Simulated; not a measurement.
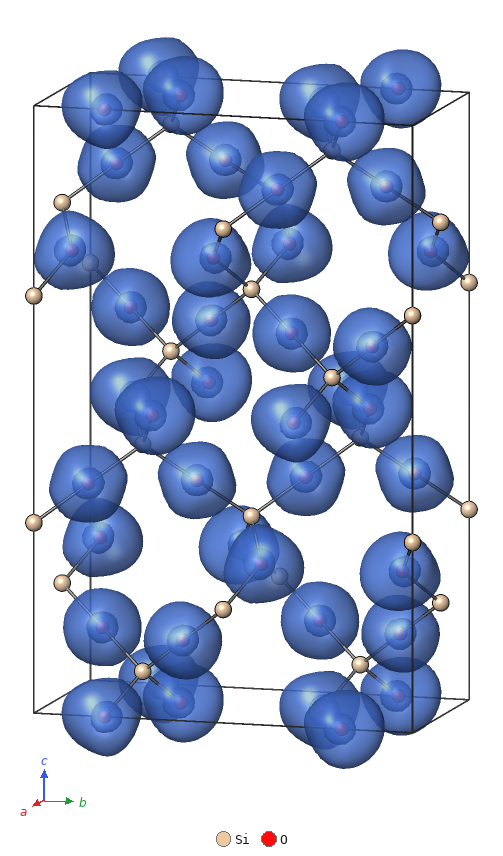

SiO2. Isosurface of the ELF at 0.7 (blue), seen slightly off an axis. Only the valence region is drawn (cores and ρ < 0.01 e/Å³ removed). Sticks mark near contacts.

Space group Fddd; a structure from a database of computed crystals, not necessarily the ambient phase.

Level of theory: Kohn-Sham DFT of a periodic cell, LDA, built-in PAW.

Input

```
crystal:
  lattice:
    - [0.0, 4.71625711, 7.3627753715]
    - [2.3595806657, 0.0, 7.3627753715]
    - [2.3595806657, 4.71625711, 0.0]
  atoms:
    - { symbol: Si, position: [0.93676892, 0.93676892, 0.56323108] }
    - { symbol: Si, position: [0.68676892, 0.68676892, 0.31323108] }
    - { symbol: Si, position: [0.31323108, 0.31323108, 0.68676892] }
    - { symbol: Si, position: [0.56323108, 0.56323108, 0.93676892] }
    - { symbol: O, position: [0.0634396, 0.4365604, 0.0634396] }
    - { symbol: O, position: [0.4365604, 0.0634396, 0.4365604] }
    - { symbol: O, position: [0.8134396, 0.1865604, 0.8134396] }
    - { symbol: O, position: [0.1865604, 0.8134396, 0.1865604] }
    - { symbol: O, position: [0.125, 0.625, 0.625] }
    - { symbol: O, position: [0.625, 0.625, 0.625] }
    - { symbol: O, position: [0.625, 0.625, 0.125] }
    - { symbol: O, position: [0.625, 0.125, 0.625] }
hamiltonian:
  xc: lda
  pseudopotentials: { kind: paw }
kpoints:
  mp_grid: { grid: [7, 7, 7] }
  band_path:
    path:
      - [[0.0, 0.0, 0.0], [0.5, 0.0, 0.5], [1.0, 0.5, 0.5], [0.5, 0.5, 0.0], [0.0, 0.0, 0.0], [0.0, 0.3382529499, 0.3382529499], [0.5, 0.2130989552, 0.7130989552], [0.5, 0.0, 0.5]]
      - [[1.0, 0.5, 0.5], [1.0, 0.6617470501, 0.6617470501]]
      - [[0.0, 0.3382529499, 0.3382529499], [0.5, 0.7869010448, 0.2869010448], [0.5, 0.5, 0.0]]
      - [[0.5, 0.5, 0.5], [0.0, 0.0, 0.0]]
    npoints: 10
scf:
  occupations: { method: fermi_dirac, width: 0.05 }
  n_extra_bands: 30
output:
  forces: true
  stress: true
  eigenvalues: true
  fatbands: true
  write_density: true
  write_potential: true
  elf: true
  volumetric_format: npy
```

Run with:

```sh
dft run input.yaml --threads 4 --pin off --max-ram 11264MiB --backend cpu --events-out ev --progress --plain --runs-dir out
```

Below, planes, directions and counts refer to the conventional cell (a = 4.72 Å, b = 9.43 Å, c = 14.73 Å, α = 90.00°, β = 90.00°, γ = 90.00°).

Q: Describe the localisation domains.

A: The surface consists of 32 regions on O in which the atom's valence shell and bonds are merged, counted in one cell of 48 atoms. Any copies at cell faces, edges or corners count once.

Values along the shortest contacts:
Si–O (1.60 Å): the ELF peaks at about 0.85 between the atoms (a short, strongly polar bond).

Timing: the LDA band structure behind this (12 atoms in its input) took 13 s (wall time) on 4 threads of Intel Xeon 6975P-C (Granite Rapids), with a peak memory of 1.1 GiB. The host was shared, and the program was a development build.
